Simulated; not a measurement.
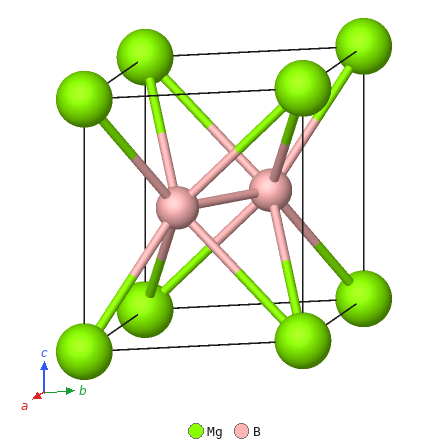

System: MgB₂, space group P6/mmm (No. 191). The picture shows the conventional cell.

The given structure:
```cif
data_structure
_symmetry_space_group_name_H-M 'P 1'
_symmetry_Int_Tables_number 1
_cell_length_a 3.0647
_cell_length_b 3.0647
_cell_length_c 3.4950
_cell_angle_alpha 90.000
_cell_angle_beta 90.000
_cell_angle_gamma 120.000
_cell_volume 28.43
loop_
_atom_site_label
_atom_site_type_symbol
_atom_site_fract_x
_atom_site_fract_y
_atom_site_fract_z
_atom_site_occupancy
Mg1 Mg 0.00000 0.00000 0.00000 1
B1 B 0.33333 0.66667 0.50000 1
B2 B 0.66667 0.33333 0.50000 1
```

Input of one of the runs behind the figure:
```
crystal:
  lattice:
    - [3.085, 0.0, 0.0]
    - [-1.5425, 2.6716883707, 0.0]
    - [0.0, 0.0, 3.523]
  atoms:
    - { symbol: Mg, position: [0.0, 0.0, 0.0] }
    - { symbol: B, position: [0.3333333333, 0.6666666667, 0.5] }
    - { symbol: B, position: [0.6666666667, 0.3333333333, 0.5] }
basis:
  ecutwfc: 420
kpoints:
  mp_grid: { grid: [18, 18, 12] }
hamiltonian:
  xc: pbesol
scf:
  occupations: { method: gaussian, width: 0.1 }
output:
  forces: true
  stress: true
  eigenvalues: true
relax:
  adjacent_minimum: "off"
  f_tol: 0.005
  max_steps: 80
  cell: { stress_tol: 0.05 }
```

Run as:
```bash
dft run input.yaml --threads 1 --pin off --max-ram 2560MiB --backend cpu --events-out ev --progress --plain --runs-dir out
```

Computed with an electronic-structure code: third-order Birch-Murnaghan fit to density functional energies at scaled volumes of the given relaxed cell, shape and atoms relaxed at each volume (as far as symmetry leaves them free); energies count from the fitted minimum; plane waves with PAW datasets, Γ-centred k mesh. Level: PBEsol, no spin polarisation.

- wave cutoff: 420 eV
- k mesh: 18×18×12
- occupations: Gaussian
- smearing width: 0.1 eV

Describe the result: the energy above the minimum and pressure against volume. The volume takes the values 8.908, 9.192, 9.476, 9.761, 10.045 Å³/atom.

A third-order Birch–Murnaghan fit gives V0 = 9.48 Å³/atom, B0 = 147 GPa and B′ = 3.7. The energy above the minimum is 17.2 meV/atom at volume 8.908 Å³/atom and 14.4 meV/atom at 10.045 Å³/atom; the lowest computed point is at volume 9.476 Å³/atom (0.0 meV/atom). The pressure falls from 10.19 GPa at volume 8.908 Å³/atom to −7.70 GPa at 10.045 Å³/atom, and changes sign near 9.47 Å³/atom. The solid is metallic at every point.

```csv
volume (Å³/atom),energy above the minimum (meV/atom),pressure (GPa)
8.908,17.2,10.19
9.192,4.1,4.72
9.476,0.0,-0.02
9.761,3.8,-4.11
10.045,14.4,-7.70
```

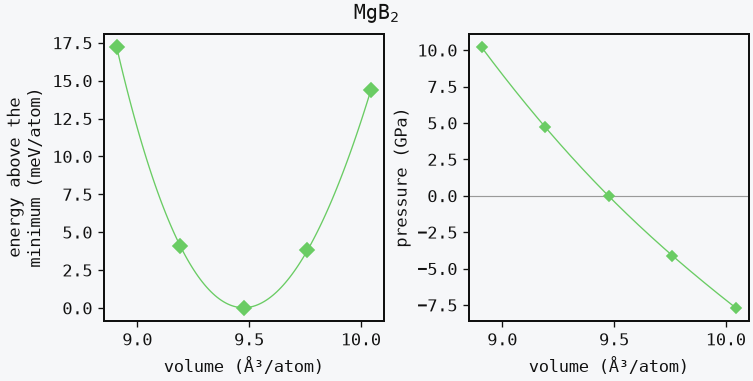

Wall-clock times with 3 atoms in the input, where recorded: PBEsol cell relaxation, 13 s on one thread of Arm Neoverse V2; PBEsol fixed-volume relaxation (4 runs), 38 to 42 s each on one thread of Intel Xeon at 2.5 GHz (Skylake/Cascade Lake). This isn't a like-for-like benchmark. The hosts were shared with other jobs. The program was a development build.
